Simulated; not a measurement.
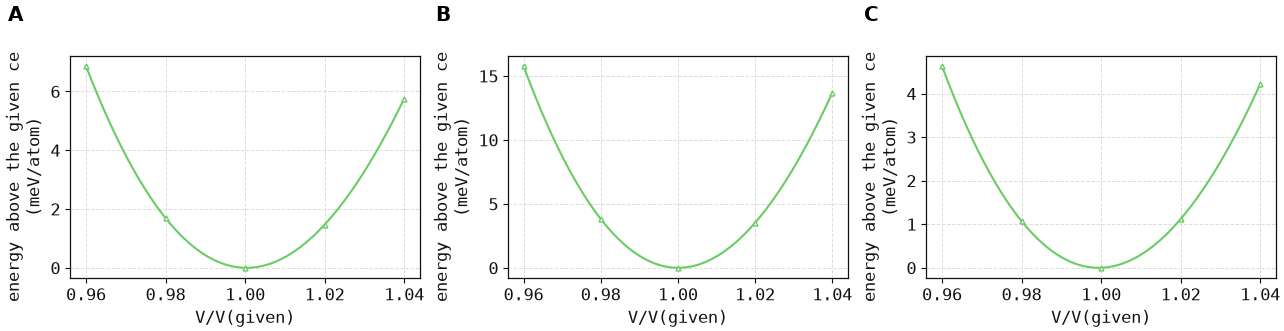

Each panel shows the energy above the given cell against V/V(given) for one of these solids: Nb₃Si, Pm-3m (No. 221), 17.1 Å³/atom; SnTe, Fm-3m (No. 225), 34.1 Å³/atom; TlSbTe₂, R-3m (No. 166), 36.7 Å³/atom.

How it was computed, with an electronic-structure code: plane-wave density functional theory, PAW datasets, Gaussian smearing 0.05 eV: equation of state, the given zero-pressure cell scaled in volume with shape and atoms relaxed (as far as symmetry leaves them free). Level: RPBE, no spin polarisation. The state reached is without moments.

Q: Which panel belongs to which solid?

A: A is SnTe (energy above the given cell from 0.00 meV/atom to 6.86 meV/atom); B is Nb₃Si (energy above the given cell from 0.00 meV/atom to 15.77 meV/atom); C is TlSbTe₂ (energy above the given cell from 0.00 meV/atom to 4.63 meV/atom).

For SnTe, limits of the calculation: a gap on the mesh alone may be smaller or close between its points; no spin-orbit coupling, which matters for these elements.

For TlSbTe₂, limits of the calculation: a gap on the mesh alone may be smaller or close between its points; no spin-orbit coupling, which matters for these elements.

Wall times, where recorded: RPBE single point (10 runs, 2 to 4 atoms), 0.49 to 0.75 s each; RPBE fixed-volume relaxation (5 runs, 4 atoms), 8.1 to 21 s each. They ran on 4 threads of Arm Neoverse V1 or Arm Neoverse V2. This isn't a like-for-like benchmark. The hosts were shared, so the times are rough. The program was a development build.
